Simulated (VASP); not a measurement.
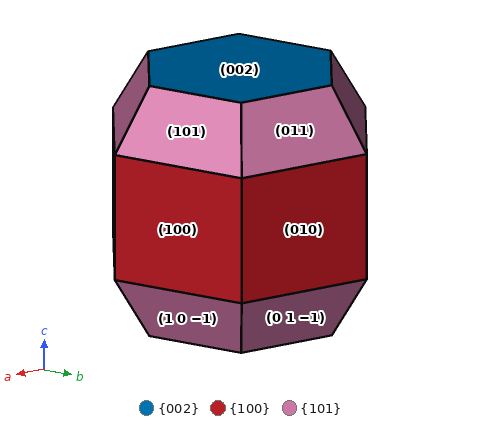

GaP, space group P6_3mc (No. 186), a = 3.843 Å, b = 3.843 Å, c = 6.338 Å, α = 90.00°, β = 90.00°, γ = 120.00°. BFDH (Bravais–Friedel–Donnay–Harker) growth shape, computed from the cell and space group alone: each face lies at a distance from the centre proportional to 1/d(hkl), with d taken for the first order that the space group does not extinguish. It ignores bonding, solvent and kinetics. Origin: the end point of a relaxation with VASP Kohn-Sham DFT of a periodic cell, SCAN, VASP PAW PBE potentials, recommended (VASP). Forms under 0.4 % of the area are left out. Forms are taken in the Laue class: a face and its opposite count as one form.

Why is the form written {002} rather than {001}?

The reflection 001 is extinguished by the screw axis (and also by a glide plane) of P6_3mc: equivalent layers repeat every d/2 = 3.169 Å, and the rule uses that shorter spacing.

How many faces does the whole crystal have, by form?

20 faces: 6 of {100}, 12 of {101} and 2 of {002}.

Describe the habit.

It is roughly equant (blocky). Widths along a, b and c stand as 1.00 : 1.00 : 0.91.

List the forms with their spacings and shares.

| form | faces | d (Å) | share of area (%) |
| --- | --- | --- | --- |
| {100} | 6 | 3.328 | 40.4 |
| {101} | 12 | 2.946 | 39.4 |
| {002} | 2 | 3.169 | 20.2 |

Timing: the SCAN cell relaxation behind this (4 atoms in its input) took 17 min of wall time on one MPI rank of AMD EPYC 7R43 (Zen 3). Command: `mpirun -np 1 vasp_std > vasp.out`. The host was shared, so the time is rough.
